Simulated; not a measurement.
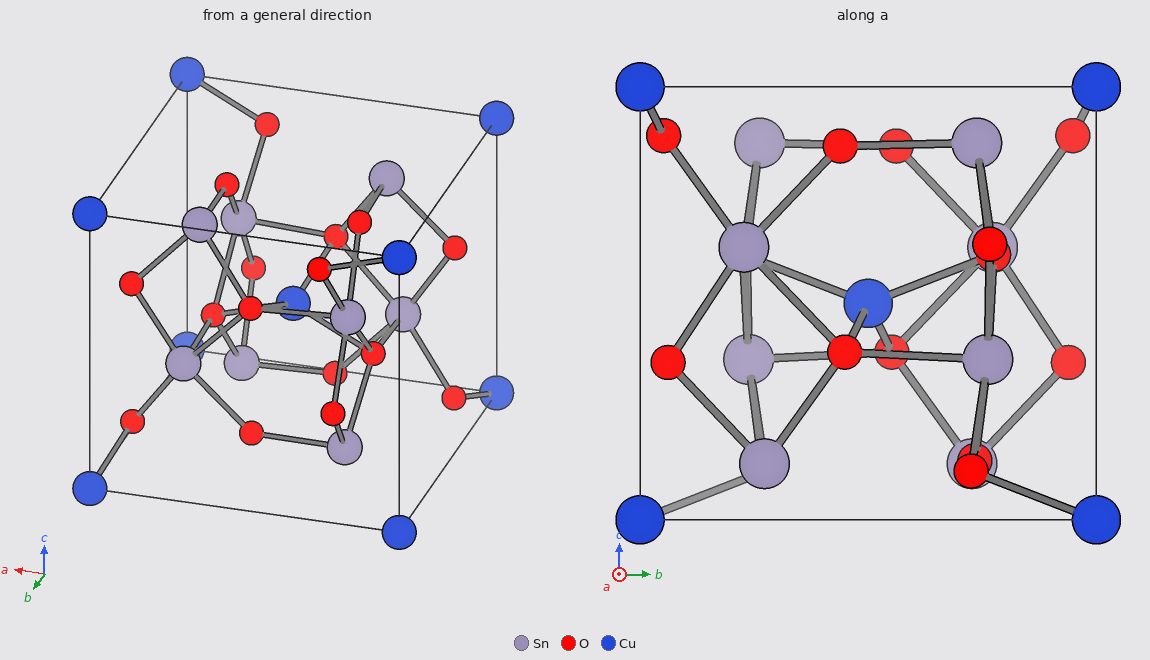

A ball-and-stick rendering, viewed from a general direction and along the a axis. The lines enclose the conventional unit cell; boundary atoms appear with their images.

Cell: a = 6.83 Å, b = 6.83 Å, c = 6.48 Å, α = 90.00°, β = 90.00°, γ = 90.00°.

Q: What is the formula of the compound?

A: CuSn₄O₈. The cell holds 2 Cu, 8 Sn, 16 O, counting shared atoms by their share.

Q: State the lattice type.

A: Body-centred tetragonal.

Q: Describe the environment of the Cu atoms.

A: Each Cu has four O at about 2.0 Å. Not all metal-metal contacts are counted.

Q: What kind of network do the bonds form?

A: The bonds build a three-dimensional framework.

The cell started as a structure listed in the Materials Project, repeated into a supercell with a point defect put in. The cell was then strained or its atoms displaced on purpose. The atoms were relaxed in a fixed cell with DFT PBE, scalar-relativistic, plane waves, PAW.

Cost: a run of the PBE relaxation behind this (13 atoms in its input) took 16 s of wall time on 4 threads of AMD EPYC 9R45 (Zen 5), with a peak memory of 0.85 GiB. The host was shared, and the program was a development build.
